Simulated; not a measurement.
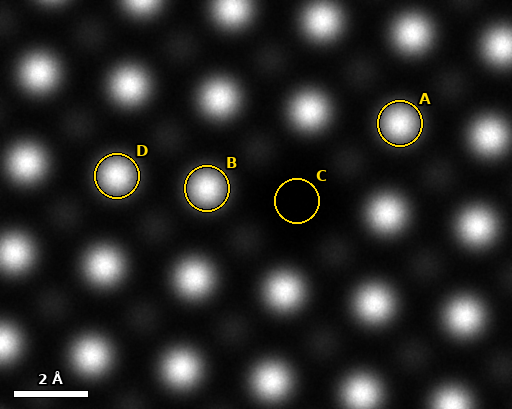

Dark-field STEM-like image of ZrO2 (Fm-3m, No. 225) along [001]. The image is simulated as a sum over atoms of Z^1.8, blurred by a 0.86 Å probe (no channelling). The probe carries 15 % of its weight in a tail 2.5 times as wide. Shot noise was added.

The sample is 1 repeat (5.0 Å) thick. One point defect was put into the perfect crystal, without relaxing the atoms around it. Brightness is counted from the darkest point of the image. Host structure: the geometry relaxed (final pressure about 20 GPa) with the program, DFT, PAW plane waves, r2scan.

> Which ringed column holds the defect, and does it scatter more or less than its equals?

C; it scatters less. The column holds 1 atom (Zr) through the sample, and one Zr atom is missing, so its peak vanishes.

Timing: the run behind this (3 atoms in its input) took 18 s of wall time on 2 threads of Arm Neoverse V2. The host was shared with other jobs. The program was a development build.
